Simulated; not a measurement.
A series of calculations on GeP

## 1. Relaxation

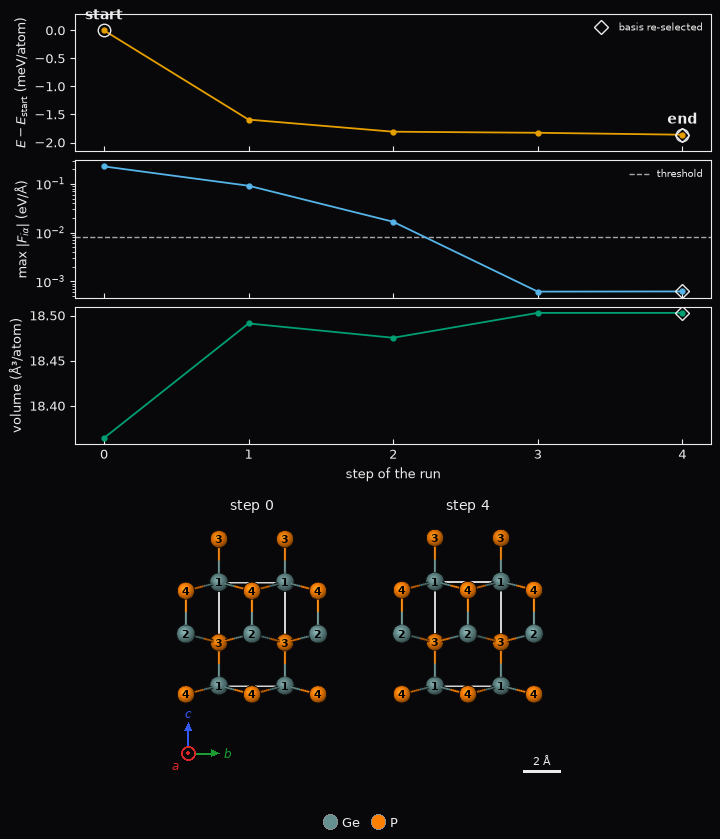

First and last geometry of a relaxation of a crystal of GeP (set up in I4mm), with the history of the run. A ball-and-stick model of the cell of the calculation, seen along the a axis.

Case: biaxial strain in the a-b plane of +2.0 %; c and atoms relaxed.

Theory: DFT r2SCAN, scalar-relativistic, plane waves, PAW.

Input file:
```yaml
crystal:
  lattice:
    - [3.6068240457, 0.0, 0.0]
    - [0.0, 3.6068240457, 0.0]
    - [0.0, 0.0, 5.646581932]
  atoms:
    - { symbol: Ge, position: [0.0, 0.0, 0.0050765598] }
    - { symbol: Ge, position: [0.5, 0.5, 0.5050765598] }
    - { symbol: P, position: [0.0, 0.0, 0.4219234402] }
    - { symbol: P, position: [0.5, 0.5, 0.9219234402] }
basis:
  ecutwfc: 500
kpoints:
  mp_grid: { grid: [12, 12, 8] }
hamiltonian:
  xc: r2scan
scf:
  occupations: { method: gaussian, width: 0.1 }
output:
  forces: true
  stress: true
  eigenvalues: true
relax:
  adjacent_minimum: "off"
  f_tol: 0.008
  max_steps: 40
  cell: { stress_tol: 0.05, fix: [a, b, gamma] }
```

Read the history and describe the run.

Answer. It converged. The largest moves relative to the cell, 0.007 Å, are those of Ge1, Ge2, P3 and P4. P3 goes along +c. Largest moves by element: P 0.007 Å, Ge 0.007 Å. The drawn cell changes as follows: a = b unchanged at 3.607 Å, c 5.647 → 5.689 Å (+0.8 %); the volume changes by +0.8 %. Among the contacts that change: Ge1–P3 2.354 → 2.385 Å. The space group stays I4mm (No. 107). Over 3 accepted moves (4 points after the start) the energy falls by 1.9 meV per atom. Largest force component: 0.23 eV/Å at the start, 0.00062 eV/Å at the end. Pressure: −2.36 GPa at the start and −3.17 GPa at the end. At 1 point the geometry stayed and the basis and grid were re-selected for the new cell (energy shift of less than 0.05 meV per atom at most each time). The run took about 2.4 core-minutes on a shared host.

```csv
step,"E − E(0), meV/atom","largest force component, eV/Å","pressure, GPa","volume, Å³/atom",note
0,0.00,0.2271,-2.36,18.364,
1,-1.59,0.0913,-2.98,18.491,
2,-1.81,0.0167,-3.12,18.475,
3,-1.83,0.0006,-3.17,18.503,
4,-1.86,0.0006,-3.17,18.503,"same geometry, new basis"
```

## 2. Relaxation

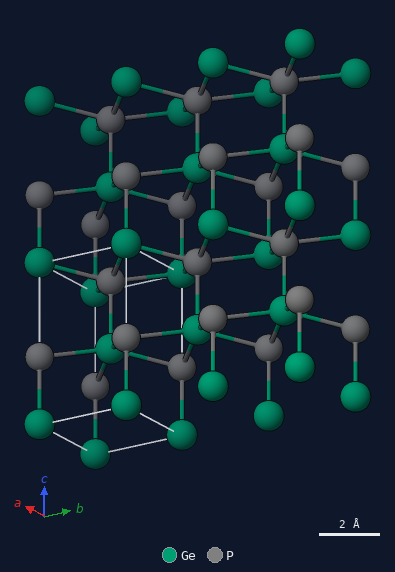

Starting structure of crystalline GeP (set up in I4mm). A ball-and-stick model of the cell of the calculation, repeated 1 × 3 × 2 with one cell outlined, seen from a free direction.

Case: biaxial strain in the a-b plane of -2.0 %; c and atoms relaxed.

Computed with DFT r2SCAN, scalar-relativistic, plane waves, PAW.

Input file:
```yaml
crystal:
  lattice:
    - [3.4653799654, 0.0, 0.0]
    - [0.0, 3.4653799654, 0.0]
    - [0.0, 0.0, 5.7837458656]
  atoms:
    - { symbol: Ge, position: [0.0, 0.0, 0.0050765598] }
    - { symbol: Ge, position: [0.5, 0.5, 0.5050765598] }
    - { symbol: P, position: [0.0, 0.0, 0.4219234402] }
    - { symbol: P, position: [0.5, 0.5, 0.9219234402] }
basis:
  ecutwfc: 500
kpoints:
  mp_grid: { grid: [12, 12, 8] }
hamiltonian:
  xc: r2scan
scf:
  occupations: { method: gaussian, width: 0.1 }
output:
  forces: true
  stress: true
  eigenvalues: true
relax:
  adjacent_minimum: "off"
  f_tol: 0.008
  max_steps: 40
  cell: { stress_tol: 0.05, fix: [a, b, gamma] }
```

**Where does the relaxation end?**

The largest moves relative to the cell, 0.005 Å, are those of Ge1, Ge2, P3 and P4. P3 goes along −c. Largest moves by element: P 0.005 Å, Ge 0.005 Å. Cell: a = b unchanged at 3.465 Å, c 5.784 → 5.723 Å (−1.1 %). Volume −1.1 %. Some distances before and after: Ge1–P3 2.411 → 2.376 Å. The space group stays I4mm (No. 107). The energy falls by 8.8 meV per cell of the calculation in 2 accepted moves (3 points after the start). Largest force component: 0.2 eV/Å at the start, 0.0074 eV/Å at the end. The pressure goes from 3.38 to 4.36 GPa. The SCF was repeated once at an unchanged geometry on a basis and grid sized afresh for the cell, which shifted the energy by 0.2 meV per cell of the calculation at most. The run took roughly 90 core-seconds on a shared host.

The end point in the same view:

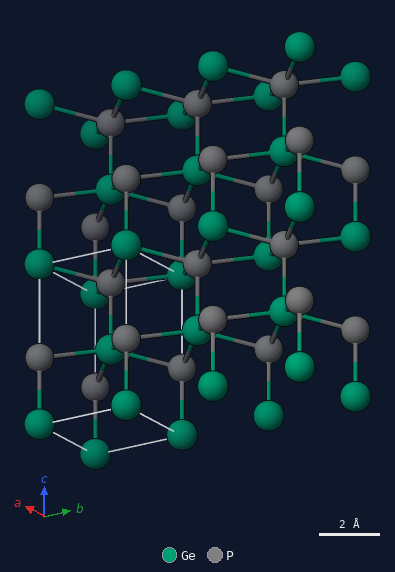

## 3. Series

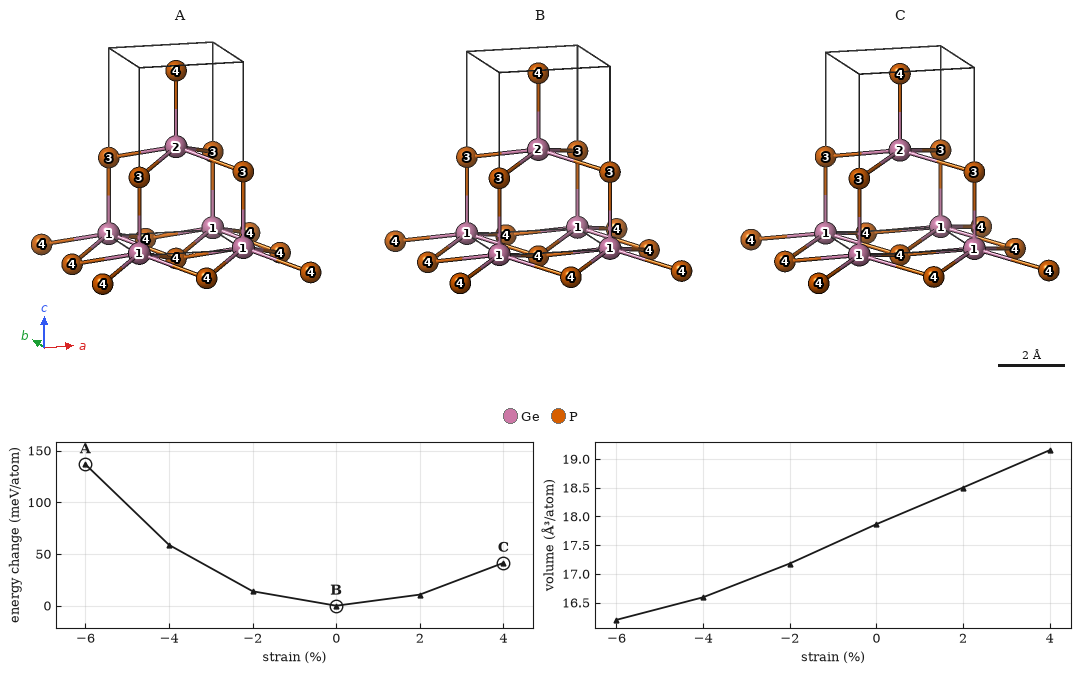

Members of a series of calculations on crystalline GeP (set up in I4mm), marked on the first curve. A ball-and-stick model of the cell of the calculation, seen slightly off an axis.

These are results of DFT r2SCAN, scalar-relativistic, plane waves, PAW, not measurements. (plane-wave cutoff 500 eV; k-point mesh 12 × 12 × 8; occupations gaussian; smearing width 0.1 eV; no spin polarisation)

Which kind of strain is it, and how does the structure respond?

Biaxial strain in the a–b plane, c and atoms relaxed. A (strain −6.0 %): energy change 137 meV/atom, volume 16.20 Å³ per atom. B (strain 0.0 %): energy change 0.0 meV/atom, volume 17.87 Å³ per atom. C (strain 4.0 %): energy change 41.4 meV/atom, volume 19.15 Å³ per atom. The rest compares A with C. The volume changes by +18.2 %, with a = b 3.324 → 3.678 Å (+10.6 %), c 5.866 → 5.665 Å (−3.4 %). Among the bonded contacts that change: Ge–P 2.416 → 2.638 Å, Ge–P 2.373 → 2.387 Å.
